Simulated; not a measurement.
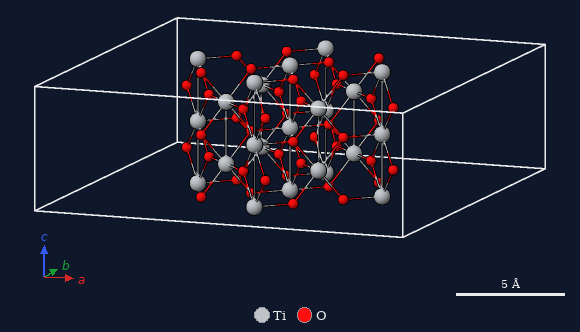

A wire of composition TiO$_{2}$, before the relaxation. Style: ball-and-stick. Shown: the 2 repeat of the cell, with the vacuum cut short (origin shifted), slightly off an axis.

Case: wire along [0 0 1], 27 atoms a period.

Level of theory: DFT PBEsol, scalar-relativistic, plane waves, PAW.

Input file:
```yaml
crystal:
  lattice:
    - [20.0, 0.0, 0.0]
    - [0.0, 20.3, 0.0]
    - [0.0, 0.0, 2.9392264225]
  atoms:
    - { symbol: Ti, position: [0.2704565587, 0.5, 0.0] }
    - { symbol: Ti, position: [0.5, 0.2738488263, 0.0] }
    - { symbol: Ti, position: [0.5, 0.5, 0.0] }
    - { symbol: Ti, position: [0.5, 0.7261511737, 0.0] }
    - { symbol: Ti, position: [0.7295434413, 0.5, 0.0] }
    - { symbol: Ti, position: [0.3852282794, 0.3869244132, 0.5] }
    - { symbol: Ti, position: [0.3852282794, 0.6130755868, 0.5] }
    - { symbol: Ti, position: [0.6147717206, 0.3869244132, 0.5] }
    - { symbol: Ti, position: [0.6147717206, 0.6130755868, 0.5] }
    - { symbol: O, position: [0.340331899, 0.3426915261, 0.0] }
    - { symbol: O, position: [0.340331899, 0.5688426998, 0.0] }
    - { symbol: O, position: [0.5698753403, 0.3426915261, 0.0] }
    - { symbol: O, position: [0.5698753403, 0.5688426998, 0.0] }
    - { symbol: O, position: [0.3153529391, 0.455767113, 0.5] }
    - { symbol: O, position: [0.5448963803, 0.2296159393, 0.5] }
    - { symbol: O, position: [0.5448963803, 0.455767113, 0.5] }
    - { symbol: O, position: [0.5448963803, 0.6819182866, 0.5] }
    - { symbol: O, position: [0.7744398216, 0.455767113, 0.5] }
    - { symbol: O, position: [0.4301246597, 0.4311573002, 0.0] }
    - { symbol: O, position: [0.4301246597, 0.6573084739, 0.0] }
    - { symbol: O, position: [0.659668101, 0.4311573002, 0.0] }
    - { symbol: O, position: [0.659668101, 0.6573084739, 0.0] }
    - { symbol: O, position: [0.2255601784, 0.544232887, 0.5] }
    - { symbol: O, position: [0.4551036197, 0.3180817134, 0.5] }
    - { symbol: O, position: [0.4551036197, 0.544232887, 0.5] }
    - { symbol: O, position: [0.4551036197, 0.7703840607, 0.5] }
    - { symbol: O, position: [0.6846470609, 0.544232887, 0.5] }
basis:
  ecutwfc: 420
kpoints:
  mp_grid: { grid: [1, 1, 11] }
hamiltonian:
  xc: pbesol
scf:
  occupations: { method: gaussian, width: 0.05 }
output:
  forces: true
  stress: true
  eigenvalues: true
  populations: true
  write_density: true
  write_potential: true
  elf: true
  volumetric_format: npy
relax:
  adjacent_minimum: "off"
  f_tol: 0.02
  max_steps: 45
  cell: { fix: [a, b, alpha, beta, gamma], stress_tol: 0.03 }
```

Launched with:
```bash
dft run input.yaml --threads 4 --pin off --max-ram 11264MiB --backend cpu --events-out ev --progress --plain --runs-dir out
```

Question: What does the optimiser find from here?

Answer: Over 7 accepted moves (9 points after the start) the energy falls by 4.447 eV per cell of the calculation. Largest force component: 2.9 eV/Å at the start, 0.012 eV/Å at the end. The SCF was repeated twice at an unchanged geometry on a basis and grid sized afresh for the cell, which shifted the energy by 20.6 meV per cell of the calculation at most. The largest moves relative to the structure's centre, 0.41 Å, are those of O15, O18, O23 and O26. By element the largest moves are O 0.41 Å, Ti 0.15 Å. Along the periodic axis the drawn cell goes c 5.878 → 5.775 Å (−1.8 %). Among the contacts that change: Ti7–O25 1.976 → 1.776 Å, Ti6–O19 1.942 → 2.092 Å, Ti3–O13 1.976 → 1.837 Å, Ti6–O10 1.942 → 1.812 Å. Bond angles that change, for instance: Ti9–O13–Ti9 98.3° → 87.3°, Ti6–O10–Ti6 98.3° → 105.6°, Ti3–O16–Ti3 98.3° → 91.9°. Cost: 6.1 min on 4 threads of Arm Neoverse V2, with other jobs on the host, peak memory 3.9 GiB.

History of the run:

| step | E − E(0), meV/atom | largest force component, eV/Å | note |
| --- | --- | --- | --- |
| 0 | 0.00 | 2.8871 |  |
| 1 | -102.15 | 2.0499 |  |
| 2 | -148.36 | 2.1229 |  |
| 3 | -159.91 | 0.6667 |  |
| 4 | -164.97 | 0.2554 |  |
| 5 | -165.38 | 0.0604 |  |
| 6 | -165.46 | 0.0146 |  |
| 7 | -164.70 | 0.0151 | same geometry, new basis |
| 8 | -164.72 | 0.0120 |  |
| 9 | -164.69 | 0.0119 | same geometry, new basis |

After the run, drawn alike:

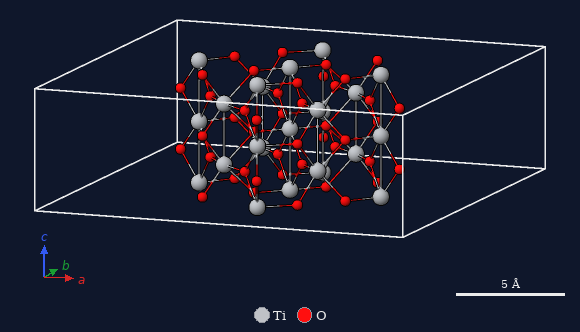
